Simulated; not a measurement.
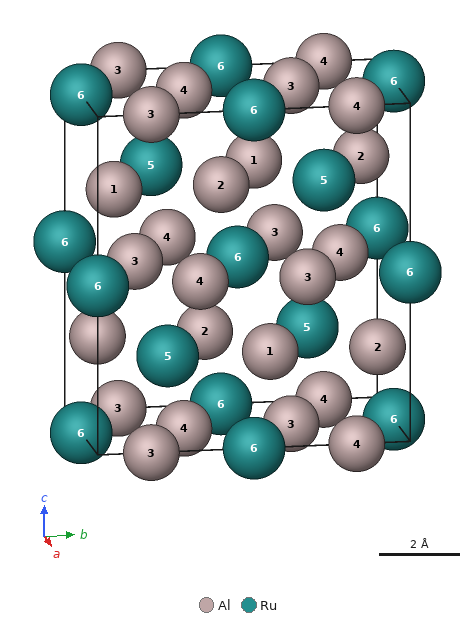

The structure as given in the input (spheres-only view of the cell 4 times as large as that of the calculation, set on its symmetry axes, seen slightly off an axis; atoms are numbered from 1 in the order of the input). An atom can appear more than once, as a periodic image.

## Run report: Al2Ru, phonon calculation

The run: phonon calculation of Al2Ru (Fddd, 6 atoms in the cell). Method and program: DFT LDA, scalar-relativistic, plane waves, PAW, no spin polarisation.

The structure derives from a Materials Project entry. It belongs to a series of runs on one base structure; here: phonons at volume × 1.02. Figures and captions count atoms from 1; the log counts them from 0 in places.

### Log
```
zone centre: on kpoints.mp_grid the ground state, and the responses unless they are solved on pairs of k-points, stand on 282 of the mesh's 1000 k-points, reduced under 2 symmetry operations, with k and −k counted as one. Each operation leaves every solved displacement unchanged or reverses it
Engine: dft, x86_64-unknown-linux-gnu
Pseudopotentials: kind: paw
Pseudopotential: Al, paw, valence charge 3, recommended cutoff 420 eV (normal), Al.paw
Pseudopotential: Ru, paw, valence charge 16, recommended cutoff 420 eV (normal), Ru.paw
Functional definition: SPW92
  exchange = slater_x
  correlation = pw_c
Crystal: 6 atoms, lattice volume = 81.930 Å³
Basis set: ecut = 420 eV, 1613 PW (Γ), exchange–correlation on 80×80×80 points (8 copies of the dense FFT grid, shifted against one another)
Bands: 28, of which v1, the nominal top of the filled ones, is band 22 counted from 1 (21 counted from 0)
Symmetry: 8 space group operations
k-points: 282 of 1000 (irreducible under 2 space group operations, time reversal used)
Non-local potential: Al, projectors of the file, l = 0: 2, l = 1: 2, l = 2: 1
Non-local potential: Ru, projectors of the file, l = 0: 3, l = 1: 2, l = 2: 2, l = 3: 1
PAW form: soft (Blöchl's): semilocal exchange-correlation on the pseudo side does not see the compensation charge
PAW frozen core: Al, regenerated for the run's functional, and the local potential with it (the file was generated under x = pbe(κ = 0.804, μ = 0.2195149727645171), c = pbe(β = 0.06672455060314922))
PAW frozen core: Ru, regenerated for the run's functional, and the local potential with it (the file was generated under x = pbe(κ = 0.804, μ = 0.2195149727645171), c = pbe(β = 0.06672455060314922))
PAW one-centre angular grid: Al, 110 points (default); XC on 64 Gauss nodes
PAW one-centre angular grid: Ru, 590 points (default); XC on 64 Gauss nodes
Initial density: superposition of atomic densities (neutral atoms: chi_scale 0, normalization atom), corrected by the library's trained network
Initial wavefunctions: pseudopotential atomic-orbital guess
Functional: x = slater, c = lda
SCF iter   1: F=—  HF=-13572.322018 eV  |F-HF|=—  |Δ(HF+E_count)|=         —  Δρ=6.34e-3  dr2=2.73e-2  ethr=1.77e-3  ⟨swp⟩=7.1  Hψ=37577  notcnv=0
preconditioner: auto → none  [insulator: Δε(μ)=0.135 eV  Ē_g=6.549 eV  σ=0.010 eV  W_gap=1.00  n_scr=16 (ndim 8)  ℏωp=21.7 eV  f_vac=0.000  D(μ)=0.00/eV (n_scr^D=0)  ε∞_Penn≈12.0]
SCF iter   2: F=—  HF=-13572.317892 eV  |F-HF|=—  |Δ(HF+E_count)|=   4.13e-3  Δρ=2.50e-3  dr2=2.21e-3  ethr=6.19e-5  ⟨swp⟩=2.6  Hψ=13975  notcnv=0  defer=402
SCF iter   3: F=—  HF=-13572.317638 eV  |F-HF|=—  |Δ(HF+E_count)|=   2.54e-4  Δρ=5.45e-4  dr2=8.56e-5  ethr=5.02e-6  ⟨swp⟩=2.6  Hψ=11853  notcnv=0  defer=404
SCF iter   4: F=—  HF=-13572.317642 eV  |F-HF|=—  |Δ(HF+E_count)|=   3.99e-6  Δρ=4.61e-5  dr2=1.49e-6  ethr=1.95e-7  ⟨swp⟩=2.4  Hψ=11832  notcnv=0  defer=404
SCF iter   5: F=—  HF=-13572.317642 eV  |F-HF|=—  |Δ(HF+E_count)|=   1.19e-7  Δρ=9.58e-6  dr2=5.42e-8  ethr=3.40e-9  ⟨swp⟩=2.1  Hψ=11741  notcnv=0  defer=404
SCF iter   6: F=—  HF=-13572.317642 eV  |F-HF|=—  |Δ(HF+E_count)|=   9.07e-9  Δρ=1.59e-6  dr2=8.30e-10  ethr=1.23e-10  ⟨swp⟩=2.2  Hψ=12717  notcnv=0  defer=404
SCF iter   7: F=-13572.317642 eV  HF=-13572.317642 eV  |F-HF|=0.00e0  |Δ(HF+E_count)|=  2.00e-10  Δρ=1.39e-7  dr2=5.34e-12  ethr=1.00e-12  ⟨swp⟩=7.8  Hψ=42269  notcnv=0
SCF 1 converged in 7 iterations: F = -13572.317642 eV  dr2 = 5.34e-12
  greatest PAW one-centre occupation: 0.999 electrons in one spin orbital (limit 2), on the Ru atom at site 5 (counted from 0), in its partial waves of l = 0
```

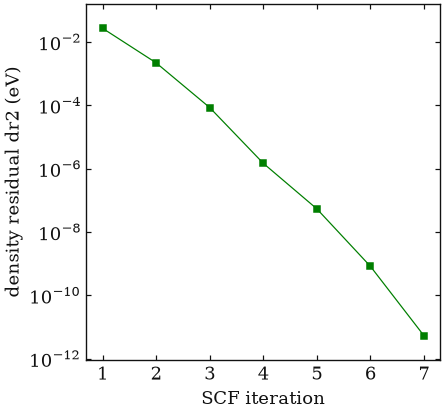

Convergence of the self-consistent field: density residual dr2 against the SCF iteration. The residual falls at every step.

```
DFPT response loops at Γ: preconditioner auto → Resta (q_TF=auto, 2.460 Å⁻¹)  ε∞=29.2 (no band partly filled); β = 1.00, the filter's whole step (`scf.mixing.beta` (0.50) is not read by the response loops at its default; to damp them type it under 1.00, their step now; it binds the ground state too); Broyden in place of MSR1
SCF converged after 7 iterations
Free energy (F): -13572.317642 eV
Harris-Foulkes:  -13572.317642 eV  (|F-HF|=0.00e0)
Internal energy: -13572.317642 eV  (E = F + TS)
E sigma→0 (E₀):  -13572.317642 eV
Fermi energy:    14.069560 eV
--- Per-component energies (eV) ---
  E_band       = -292.658866
  E_kinetic    = 1134.719152
  E_local      = -4207.544265  (includes V_loc(G=0)·N_el)
  E_nonlocal   = 742.391329
  E_hartree    = 1554.117591
  E_xc         = -542.185537
  E_vxc        = -602.368617  (∫ρ·V_xc dr)
  E_paw        = -8458.079951  (= ΣΔE_a)
  E_vpaw       = -468.091151  (= ΣTr[D̂ρ^β])
  E_aug_tail   = -0.000472  (compensation charges beyond the density's cutoff)
  E_ewald      = -3797.101726
  E_core_change = 1.366236  (= ΣΔE_core)
  E_smearing   = -0.000000  (= −TS)
  E_closure    = 0.000000  (closes the sum)
  Σ components = -13572.317642   (vs F -13572.317642, Δ=0.00e0)
--- Band table (eV; the first three rows and the last of 282) ---
  k-point 0: bands = ["-58.4045", "-58.3913", "-28.6007", "-28.5159", "-28.5125", "-28.4641", "-28.4523", "-28.4460", "2.9649", "7.7602", "9.3683", "9.4154", "9.8885", "10.3278", "10.5367", "10.5692", "10.7325", "11.1022", "12.0147", "12.7725", "12.7745", "14.0350", "15.7068", "16.3501", "16.4059", "16.6194", "16.8184", "17.4685"]
  k-point 1: bands = ["-58.4042", "-58.3915", "-28.5997", "-28.5222", "-28.5074", "-28.4644", "-28.4523", "-28.4460", "3.0838", "7.7663", "8.9868", "9.4168", "9.6311", "10.5328", "10.5791", "10.7391", "10.9391", "11.1340", "11.9289", "12.6947", "12.7915", "13.5312", "15.6082", "15.7911", "16.3121", "16.5511", "16.8240", "17.7475"]
  k-point 2: bands = ["-58.4036", "-58.3922", "-28.5968", "-28.5304", "-28.5027", "-28.4649", "-28.4527", "-28.4459", "3.4350", "7.7362", "8.3687", "9.1607", "9.6295", "10.4511", "10.5394", "10.9425", "11.1033", "11.6138", "11.8653", "12.4376", "12.6646", "12.8809", "14.9211", "15.6555", "16.1636", "16.2832", "17.3250", "18.0247"]
  k-point 281: bands = ["-58.3978", "-58.3978", "-28.5582", "-28.5582", "-28.4982", "-28.4982", "-28.4412", "-28.4412", "4.9076", "4.9076", "8.8267", "8.8267", "10.2701", "10.2701", "10.5037", "10.5037", "11.6551", "11.6551", "12.4363", "12.4363", "12.6770", "12.6770", "16.2983", "16.2983", "16.4848", "16.4848", "17.6808", "17.6808"]
--- Phonons (Γ-DFPT): 6 representative perturbations + reference, on 282 of 1000 k-points (Σ response iterations 19) ---
  k mesh reduced under 2 symmetry operations, with k and −k counted as one. Each operation leaves every solved displacement unchanged or reverses it
  ASR residual: 1.077e-4 → 0.000e0 eV/Å²; symmetrization residual: 6.970e-6 eV/Å²
  ASR residual per site (eV/Å²): 1.48e-5 1.48e-5 1.48e-5 1.48e-5 1.08e-4 1.08e-4
  Γ frequencies (cm⁻¹): 0.00 0.00 0.00 129.13 173.31 208.00 222.78 234.43 237.26 238.99 263.32 290.24 338.29 343.34 374.05 384.67 407.05 462.72
  non-analytic LO–TO correction: not included (Born effective charges unavailable; polar crystals: no LO–TO splitting at Γ)
```

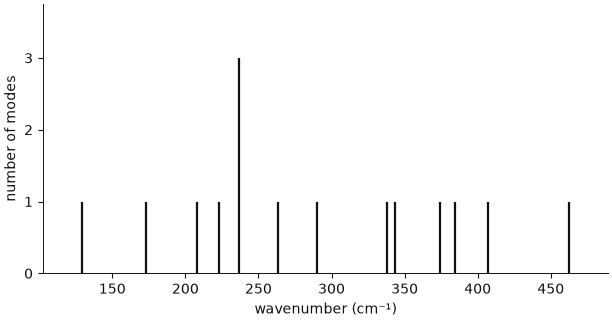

Optical phonons at the zone centre (no LO–TO term); neighbouring modes closer than 3 cm⁻¹ are counted in one stick. 15 modes from 129 to 463 cm⁻¹, none imaginary.

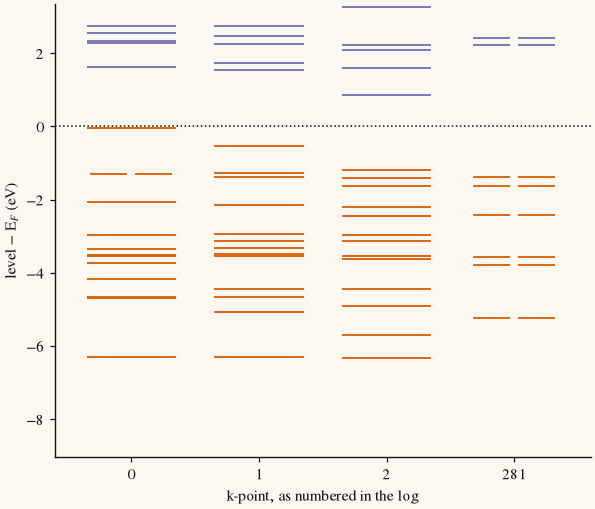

Kohn–Sham levels near the Fermi level (dotted) at the few k-points that the log prints; levels within 0.02 eV of each other stand side by side. Among these points the highest filled and lowest empty levels are 0.89 eV apart; the gap on the full mesh, 0.07 eV, has an edge at a point that isn't printed.

The run was set up as follows.

### The input
```yaml
crystal:
  lattice:
    - [0.0, 3.9884548271, 4.3744886256]
    - [2.3479216823, 0.0, 4.3744886256]
    - [2.3479216823, 3.9884548271, 0.0]
  atoms:
    - { symbol: Al, position: [0.0785308277, 0.4214691723, 0.0785308277] }
    - { symbol: Al, position: [0.4214691723, 0.0785308277, 0.4214691723] }
    - { symbol: Al, position: [0.1714691723, 0.8285308277, 0.1714691723] }
    - { symbol: Al, position: [0.8285308277, 0.1714691723, 0.8285308277] }
    - { symbol: Ru, position: [0.75, 0.75, 0.75] }
    - { symbol: Ru, position: [0.5, 0.5, 0.5] }
basis:
  ecutwfc: 420
kpoints:
  mp_grid: { grid: [10, 10, 10] }
hamiltonian:
  xc: lda
scf:
  occupations: { method: gaussian, width: 0.01 }
output:
  eigenvalues: true
phonons:
  method: dfpt
  eigenvectors: true
```

Run as:
```bash
dft run input.yaml --threads 2 --pin off --max-ram 6144MiB --backend cpu --events-out ev --progress --plain --runs-dir out
```

### Key numbers

| quantity | value |
| --- | --- |
| outcome | converged |
| space group (tolerance 0.01 Å) | Fddd (70) |
| electrons treated | 44 |
| free energy | −13572.3176 eV |
| Fermi energy | 14.070 eV |
| gap on the k-point mesh | 0.07 eV |
| hardware | 2 threads of Oxide Virtual Turin-like (Zen 5), 32 GiB of memory available, shared host |
| wall time | 2.3 min (CPU time 4.5 min) |
| peak memory | 2.2 GiB |
